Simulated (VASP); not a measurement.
## Optical-spectrum calculation, with input and output: Cu (part 3 of 3)

Cu (1 atom in the cell); Kohn-Sham DFT of a periodic cell, revPBE with D4, DFT+U, VASP PAW PBE potentials, recommended, release 54, no spin polarisation (VASP 6.6.1); cutoff 520 eV, 16×16×16 k-mesh, Gaussian smearing of 0.05 eV. The structure derives from a Materials Project entry.

Geometry of the input (Å; fractional positions):
```
-1.4428  1.4428  1.3761
1.4428  -1.4428  1.3761
1.4428  1.4428  -1.3761
Cu 0.0000  0.0000  0.0000
```

### Parts of OUTCAR, continued
```
    98.10673     0.85384     0.85384     0.85680    -0.00000    -0.00000    -0.00000
    99.33307     0.86203     0.86203     0.86465    -0.00000    -0.00000    -0.00000
   100.55940     0.86914     0.86914     0.87151    -0.00000    -0.00000    -0.00000
   101.78573     0.87543     0.87543     0.87760     0.00000    -0.00000    -0.00000
   103.01207     0.88105     0.88105     0.88306    -0.00000    -0.00000    -0.00000
   104.23840     0.88614     0.88614     0.88801    -0.00000    -0.00000    -0.00000
   105.46474     0.89078     0.89078     0.89253    -0.00000    -0.00000    -0.00000
   106.69107     0.89504     0.89504     0.89668    -0.00000    -0.00000    -0.00000
   107.91740     0.89896     0.89896     0.90051    -0.00000    -0.00000    -0.00000
   109.14374     0.90260     0.90260     0.90407    -0.00000    -0.00000    -0.00000
   110.37007     0.90599     0.90599     0.90738    -0.00000    -0.00000    -0.00000
   111.59641     0.90915     0.90915     0.91048    -0.00000    -0.00000     0.00000
   112.82274     0.91212     0.91212     0.91339    -0.00000    -0.00000     0.00000
   114.04908     0.91490     0.91490     0.91612    -0.00000    -0.00000     0.00000
   115.27541     0.91753     0.91753     0.91869    -0.00000    -0.00000     0.00000
   116.50174     0.92001     0.92001     0.92112    -0.00000    -0.00000     0.00000
   117.72808     0.92235     0.92235     0.92342    -0.00000    -0.00000     0.00000
   118.95441     0.92457     0.92457     0.92560    -0.00000    -0.00000     0.00000
   120.18075     0.92668     0.92668     0.92767    -0.00000    -0.00000     0.00000
   121.40708     0.92869     0.92869     0.92965    -0.00000    -0.00000     0.00000

  frequency dependent IMAGINARY DIELECTRIC FUNCTION (independent particle, no local field effects) current-current
     E(ev)      X         Y         Z        XY        YZ        ZX
  --------------------------------------------------------------------------------------------------------------
     0.00000     0.00000     0.00000     0.00000     0.00000     0.00000     0.00000
     1.22633     0.00000     0.00000     0.00000     0.00000     0.00000     0.00000
     2.45267     0.03321     0.03321     0.02476     0.00000     0.00000    -0.00000
     3.67900     3.52707     3.52707     4.64650     0.00000    -0.00000    -0.00000
     4.90534     3.46736     3.46736     2.12187     0.00000     0.00000     0.00000
     6.13167     4.63111     4.63111     5.49468     0.00000     0.00000     0.00000
     7.35800     1.49211     1.49211     1.32812     0.00000     0.00000    -0.00000
     8.58434     1.43213     1.43213     0.82736     0.00000     0.00000     0.00000
     9.81067     1.34719     1.34719     0.81368     0.00000     0.00000     0.00000
    11.03701     1.70720     1.70720     2.47502     0.00000    -0.00000    -0.00000
    12.26334     1.57719     1.57719     2.35836     0.00000    -0.00000    -0.00000
    13.48968     1.78966     1.78966     1.52268     0.00000    -0.00000     0.00000
    14.71601     1.42433     1.42433     1.22820     0.00000    -0.00000     0.00000
    15.94234     1.07198     1.07198     0.91335     0.00000     0.00000     0.00000
    17.16868     0.93263     0.93263     0.88927     0.00000     0.00000     0.00000
    18.39501     1.06154     1.06154     1.42516     0.00000    -0.00000     0.00000
    19.62135     1.12598     1.12598     0.79190     0.00000     0.00000     0.00000
    20.84768     1.24017     1.24017     1.28696     0.00000     0.00000     0.00000
    22.07401     1.08435     1.08435     1.13963     0.00000     0.00000     0.00000
    23.30035     1.09172     1.09172     0.82613     0.00000     0.00000     0.00000
    24.52668     0.48483     0.48483     0.62654     0.00000    -0.00000     0.00000
    25.75302     0.52395     0.52395     0.42669     0.00000     0.00000     0.00000
    26.97935     0.50173     0.50173     0.55161     0.00000     0.00000     0.00000
    28.20569     0.48983     0.48983     0.52057     0.00000    -0.00000     0.00000
    29.43202     0.51556     0.51556     0.51544     0.00000    -0.00000     0.00000
    30.65835     0.52749     0.52749     0.36099     0.00000     0.00000    -0.00000
    31.88469     0.43155     0.43155     0.31345     0.00000    -0.00000     0.00000
    33.11102     0.47519     0.47519     0.35963     0.00000    -0.00000     0.00000
    34.33736     0.27390     0.27390     0.35930     0.00000     0.00000     0.00000
    35.56369     0.35219     0.35219     0.29605     0.00000     0.00000     0.00000
    36.79002     0.43196     0.43196     0.30101     0.00000     0.00000     0.00000
    38.01636     0.33473     0.33473     0.23789     0.00000    -0.00000     0.00000
    39.24269     0.30237     0.30237     0.31143     0.00000     0.00000     0.00000
    40.46903     0.30481     0.30481     0.35683     0.00000     0.00000    -0.00000
    41.69536     0.32857     0.32857     0.33537     0.00000     0.00000     0.00000
    42.92170     0.28638     0.28638     0.30132     0.00000     0.00000     0.00000
    44.14803     0.35390     0.35390     0.33012     0.00000     0.00000     0.00000
    45.37436     0.34670     0.34670     0.27114     0.00000     0.00000     0.00000
    46.60070     0.22764     0.22764     0.32057     0.00000     0.00000     0.00000
    47.82703     0.29126     0.29126     0.29886     0.00000     0.00000     0.00000
    49.05337     0.32996     0.32996     0.32430     0.00000     0.00000    -0.00000
    50.27970     0.24198     0.24198     0.24852     0.00000     0.00000     0.00000
    51.50603     0.29900     0.29900     0.31086     0.00000    -0.00000     0.00000
    52.73237     0.22797     0.22797     0.33338     0.00000     0.00000     0.00000
    53.95870     0.22498     0.22498     0.12423     0.00000     0.00000    -0.00000
    55.18504     0.27295     0.27295     0.19730     0.00000     0.00000     0.00000
    56.41137     0.17245     0.17245     0.31379     0.00000     0.00000     0.00000
    57.63770     0.18332     0.18332     0.20352     0.00000     0.00000     0.00000
    58.86404     0.17895     0.17895     0.20196     0.00000     0.00000     0.00000
    60.09037     0.22321     0.22321     0.22071     0.00000     0.00000     0.00000
    61.31671     0.16226     0.16226     0.17355     0.00000    -0.00000     0.00000
    62.54304     0.16107     0.16107     0.22616     0.00000    -0.00000     0.00000
    63.76938     0.23548     0.23548     0.20774     0.00000     0.00000     0.00000
    64.99571     0.21978     0.21978     0.16273     0.00000    -0.00000    -0.00000
    66.22204     0.25096     0.25096     0.21531     0.00000     0.00000    -0.00000
    67.44838     0.12803     0.12803     0.14464     0.00000     0.00000     0.00000
    68.67471     0.18956     0.18956     0.15832     0.00000     0.00000     0.00000
    69.90105     0.17451     0.17451     0.23612     0.00000    -0.00000    -0.00000
    71.12738     0.16843     0.16843     0.20703     0.00000     0.00000     0.00000
    72.35371     0.15543     0.15543     0.14744     0.00000     0.00000     0.00000
    73.58005     0.18859     0.18859     0.15844     0.00000    -0.00000     0.00000
    74.80638     0.13897     0.13897     0.17229     0.00000     0.00000    -0.00000
    76.03272     0.16814     0.16814     0.20263     0.00000     0.00000    -0.00000
    77.25905     0.16816     0.16816     0.15057     0.00000    -0.00000    -0.00000
    78.48539     0.16288     0.16288     0.15859     0.00000    -0.00000    -0.00000
    79.71172     0.12881     0.12881     0.12671     0.00000     0.00000    -0.00000
    80.93805     0.14755     0.14755     0.14785     0.00000     0.00000    -0.00000
    82.16439     0.16048     0.16048     0.13991     0.00000     0.00000    -0.00000
    83.39072     0.15928     0.15928     0.11143     0.00000     0.00000     0.00000
    84.61706     0.17582     0.17582     0.22812     0.00000    -0.00000     0.00000
    85.84339     0.16590     0.16590     0.14311     0.00000     0.00000     0.00000
    87.06972     0.26106     0.26106     0.27660     0.00000     0.00000     0.00000
    88.29606     0.15915     0.15915     0.19345     0.00000     0.00000    -0.00000
    89.52239     0.10713     0.10713     0.06853     0.00000     0.00000    -0.00000
    90.74873     0.02078     0.02078     0.01940     0.00000     0.00000     0.00000
    91.97506     0.00148     0.00148     0.00060     0.00000     0.00000     0.00000
    93.20140     0.00155     0.00155     0.00036     0.00000     0.00000    -0.00000
    94.42773     0.00068     0.00068     0.00001     0.00000    -0.00000    -0.00000
    95.65406     0.00011     0.00011     0.00000     0.00000    -0.00000     0.00000
    96.88040     0.00000     0.00000     0.00000     0.00000    -0.00000     0.00000
    98.10673     0.00003     0.00003     0.00000     0.00000     0.00000    -0.00000
    99.33307     0.00000     0.00000     0.00000     0.00000     0.00000     0.00000
   100.55940     0.00000     0.00000     0.00000     0.00000     0.00000     0.00000
   101.78573     0.00000     0.00000     0.00000     0.00000     0.00000     0.00000
   103.01207     0.00000     0.00000     0.00000     0.00000     0.00000     0.00000
   104.23840     0.00000     0.00000     0.00000     0.00000     0.00000     0.00000
   105.46474     0.00000     0.00000     0.00000     0.00000     0.00000     0.00000
   106.69107     0.00000     0.00000     0.00000     0.00000     0.00000     0.00000
   107.91740     0.00000     0.00000     0.00000     0.00000     0.00000     0.00000
   109.14374     0.00000     0.00000     0.00000     0.00000     0.00000     0.00000
   110.37007     0.00000     0.00000     0.00000     0.00000     0.00000     0.00000
   111.59641     0.00000     0.00000     0.00000     0.00000     0.00000     0.00000
   112.82274     0.00000     0.00000     0.00000     0.00000     0.00000     0.00000
   114.04908     0.00000     0.00000     0.00000     0.00000     0.00000     0.00000
   115.27541     0.00000     0.00000     0.00000     0.00000     0.00000     0.00000
   116.50174     0.00000     0.00000     0.00000     0.00000     0.00000     0.00000
   117.72808     0.00000     0.00000     0.00000     0.00000     0.00000     0.00000
   118.95441     0.00000     0.00000     0.00000     0.00000     0.00000     0.00000
   120.18075     0.00000     0.00000     0.00000     0.00000     0.00000     0.00000
   121.40708     0.00000     0.00000     0.00000     0.00000     0.00000     0.00000

  frequency dependent      REAL DIELECTRIC FUNCTION (independent particle, no local field effects) current-current
     E(ev)        X           Y           Z          XY          YZ          ZX
  --------------------------------------------------------------------------------------------------------------
     0.00000     4.87865     4.87865     4.61731    -0.00000    -0.00000    -0.00000
     1.22633     5.18604     5.18604     4.89396    -0.00000    -0.00000    -0.00000
     2.45267     7.44245     7.44245     6.99014    -0.00000    -0.00000     0.00000
     3.67900     3.67639     3.67639     2.97369    -0.00000     0.00000    -0.00000
     4.90534     0.25048     0.25048     1.53773    -0.00000     0.00000     0.00000
     6.13167     1.54044     1.54044     2.08449    -0.00000     0.00000    -0.00000
     7.35800     1.27908     1.27908     1.91195    -0.00000     0.00000     0.00000
     8.58434     1.58159     1.58159     1.38412    -0.00000     0.00000    -0.00000
     9.81067     1.66216     1.66216     1.81677    -0.00000     0.00000     0.00000
    11.03701     1.42715     1.42715     1.22923    -0.00000     0.00000     0.00000
    12.26334     1.21466     1.21466     1.40279    -0.00000    -0.00000    -0.00000
    13.48968     0.69211     0.69211     0.55908    -0.00000     0.00000    -0.00000
    14.71601     0.74455     0.74455     0.67228    -0.00000    -0.00000     0.00000
    15.94234     0.75887     0.75887     0.74971    -0.00000     0.00000     0.00000
    17.16868     0.92393     0.92393     0.88481    -0.00000     0.00000     0.00000
    18.39501     0.85045     0.85045     0.92208    -0.00000    -0.00000     0.00000
    19.62135     0.95742     0.95742     0.94676    -0.00000    -0.00000    -0.00000
    20.84768     1.04054     1.04054     0.86392    -0.00000    -0.00000     0.00000
    22.07401     0.78554     0.78554     0.78982    -0.00000     0.00000     0.00000
    23.30035     0.77352     0.77352     0.68288    -0.00000    -0.00000     0.00000
    24.52668     0.51785     0.51785     0.61165    -0.00000     0.00000    -0.00000
    25.75302     0.67769     0.67769     0.60841    -0.00000    -0.00000    -0.00000
    26.97935     0.73373     0.73373     0.80191    -0.00000    -0.00000     0.00000
    28.20569     0.80434     0.80434     0.88471    -0.00000     0.00000     0.00000
    29.43202     0.78583     0.78583     0.83533    -0.00000     0.00000     0.00000
    30.65835     0.79176     0.79176     0.77435    -0.00000     0.00000     0.00000
    31.88469     0.82407     0.82407     0.88339    -0.00000     0.00000     0.00000
    33.11102     0.88552     0.88552     0.85297    -0.00000     0.00000     0.00000
    34.33736     0.80527     0.80527     0.75717    -0.00000     0.00000     0.00000
    35.56369     0.81524     0.81524     0.80349    -0.00000     0.00000     0.00000
    36.79002     0.84036     0.84036     0.85107    -0.00000    -0.00000     0.00000
    38.01636     0.87884     0.87884     0.82119    -0.00000     0.00000     0.00000
    39.24269     0.82228     0.82228     0.81633    -0.00000     0.00000    -0.00000
    40.46903     0.76819     0.76819     0.77461    -0.00000    -0.00000     0.00000
    41.69536     0.81640     0.81640     0.80752    -0.00000     0.00000     0.00000
    42.92170     0.83759     0.83759     0.81806    -0.00000     0.00000    -0.00000
    44.14803     0.85145     0.85145     0.81430    -0.00000     0.00000     0.00000
    45.37436     0.80987     0.80987     0.79774    -0.00000    -0.00000     0.00000
    46.60070     0.86335     0.86335     0.88059    -0.00000     0.00000     0.00000
    47.82703     0.87684     0.87684     0.85409    -0.00000    -0.00000    -0.00000
    49.05337     0.83305     0.83305     0.88092    -0.00000     0.00000     0.00000
    50.27970     0.86156     0.86156     0.87156    -0.00000     0.00000    -0.00000
    51.50603     0.86197     0.86197     0.85497    -0.00000    -0.00000    -0.00000
    52.73237     0.86763     0.86763     0.88876    -0.00000    -0.00000     0.00000
    53.95870     0.85202     0.85202     0.87416    -0.00000    -0.00000    -0.00000
    55.18504     0.84583     0.84583     0.83412    -0.00000     0.00000     0.00000
    56.41137     0.85099     0.85099     0.83772    -0.00000     0.00000    -0.00000
    57.63770     0.85653     0.85653     0.85789    -0.00000     0.00000    -0.00000
    58.86404     0.87688     0.87688     0.85315    -0.00000    -0.00000    -0.00000
    60.09037     0.87684     0.87684     0.87230    -0.00000    -0.00000     0.00000
    61.31671     0.89690     0.89690     0.89521    -0.00000    -0.00000    -0.00000
    62.54304     0.88074     0.88074     0.88814    -0.00000    -0.00000    -0.00000
    63.76938     0.87031     0.87031     0.86999     0.00000    -0.00000    -0.00000
    64.99571     0.87555     0.87555     0.85624     0.00000    -0.00000     0.00000
    66.22204     0.86698     0.86698     0.87653     0.00000    -0.00000    -0.00000
    67.44838     0.85970     0.85970     0.90055     0.00000    -0.00000    -0.00000
    68.67471     0.85965     0.85965     0.89872     0.00000     0.00000    -0.00000
    69.90105     0.86320     0.86320     0.89969     0.00000    -0.00000     0.00000
    71.12738     0.86911     0.86911     0.87274     0.00000    -0.00000     0.00000
    72.35371     0.86539     0.86539     0.86536     0.00000     0.00000    -0.00000
    73.58005     0.86602     0.86602     0.85953     0.00000    -0.00000    -0.00000
    74.80638     0.88623     0.88623     0.85066     0.00000     0.00000    -0.00000
    76.03272     0.85341     0.85341     0.84794     0.00000     0.00000    -0.00000
    77.25905     0.85998     0.85998     0.86281     0.00000    -0.00000     0.00000
    78.48539     0.86153     0.86153     0.83419     0.00000     0.00000    -0.00000
    79.71172     0.86791     0.86791     0.84702     0.00000    -0.00000     0.00000
    80.93805     0.85073     0.85073     0.85587     0.00000    -0.00000    -0.00000
    82.16439     0.86989     0.86989     0.84974     0.00000    -0.00000     0.00000
    83.39072     0.84114     0.84114     0.84010     0.00000    -0.00000     0.00000
    84.61706     0.83435     0.83435     0.82881     0.00000     0.00000     0.00000
    85.84339     0.84385     0.84385     0.82845    -0.00000     0.00000     0.00000
    87.06972     0.78528     0.78528     0.80124    -0.00000     0.00000    -0.00000
    88.29606     0.70547     0.70547     0.69985     0.00000    -0.00000    -0.00000
    89.52239     0.70978     0.70978     0.70996     0.00000    -0.00000     0.00000
    90.74873     0.72065     0.72065     0.74308    -0.00000    -0.00000     0.00000
    91.97506     0.77168     0.77168     0.77736    -0.00000    -0.00000     0.00000
    93.20140     0.79891     0.79891     0.80488    -0.00000    -0.00000     0.00000
    94.42773     0.81736     0.81736     0.82278    -0.00000    -0.00000     0.00000
    95.65406     0.83268     0.83268     0.83657    -0.00000    -0.00000     0.00000
    96.88040     0.84430     0.84430     0.84763    -0.00000    -0.00000     0.00000
    98.10673     0.85384     0.85384     0.85681     0.00000    -0.00000     0.00000
    99.33307     0.86203     0.86203     0.86465     0.00000     0.00000     0.00000
   100.55940     0.86914     0.86914     0.87151    -0.00000     0.00000     0.00000
   101.78573     0.87543     0.87543     0.87760     0.00000     0.00000     0.00000
   103.01207     0.88106     0.88106     0.88306    -0.00000     0.00000     0.00000
   104.23840     0.88615     0.88615     0.88801    -0.00000     0.00000     0.00000
   105.46474     0.89078     0.89078     0.89253    -0.00000     0.00000     0.00000
   106.69107     0.89504     0.89504     0.89668    -0.00000     0.00000     0.00000
   107.91740     0.89897     0.89897     0.90052    -0.00000     0.00000     0.00000
   109.14374     0.90261     0.90261     0.90407    -0.00000     0.00000     0.00000
   110.37007     0.90599     0.90599     0.90739    -0.00000     0.00000     0.00000
   111.59641     0.90916     0.90916     0.91048    -0.00000     0.00000     0.00000
   112.82274     0.91212     0.91212     0.91339    -0.00000     0.00000     0.00000
   114.04908     0.91491     0.91491     0.91612    -0.00000     0.00000     0.00000
   115.27541     0.91753     0.91753     0.91869    -0.00000     0.00000     0.00000
   116.50174     0.92001     0.92001     0.92112    -0.00000     0.00000     0.00000
   117.72808     0.92235     0.92235     0.92342    -0.00000     0.00000     0.00000
   118.95441     0.92457     0.92457     0.92560    -0.00000     0.00000     0.00000
   120.18075     0.92668     0.92668     0.92768    -0.00000     0.00000     0.00000
   121.40708     0.92869     0.92869     0.92965    -0.00000     0.00000     0.00000
```

### CONTCAR
```
Cu
   2.46110000000000
    -0.5862392101090000    0.5862392101090000    0.5591326845719999
     0.5862392101090000   -0.5862392101090000    0.5591326845719999
     0.5862392101090000    0.5862392101090000   -0.5591326845719999
  Cu
     1
Direct
     0.0000000000000000    0.0000000000000000    0.0000000000000000

  0.00000000E+00  0.00000000E+00  0.00000000E+00
```

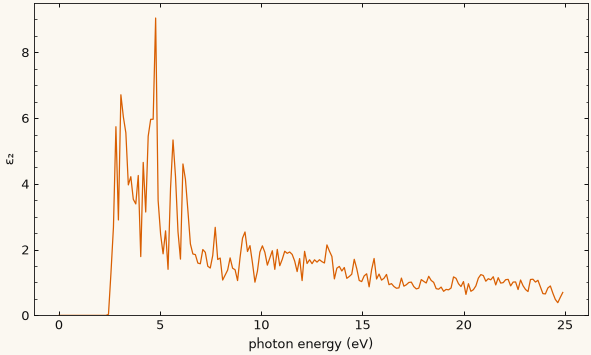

Imaginary part of the dielectric function (first component that the program prints). The highest peak, 9.0, lies at 4.78 eV.

### Results in brief

| quantity | value |
| --- | --- |
| outcome | converged |
| space group (tolerance 0.01 Å) | I4/mmm (139) |
| electrons treated | 11 |
| free energy | −2.3454 eV |
| dispersion energy | −1.0077 eV |
| Fermi energy of the self-consistent step | 7.477 eV |
| gap on the k-point mesh | none (metallic) |
| pressure | −5.02 GPa |
| largest force (length of the vector) | under 0.001 eV/Å |

Settings noted for this run: k set to [16, 16, 16]; LREAL set to Auto. The cell is under a tension of 5.0 GPa at this level, so it is not at its volume of zero pressure.

Hardware used: one MPI rank of Intel Xeon 6975P-C (Granite Rapids).
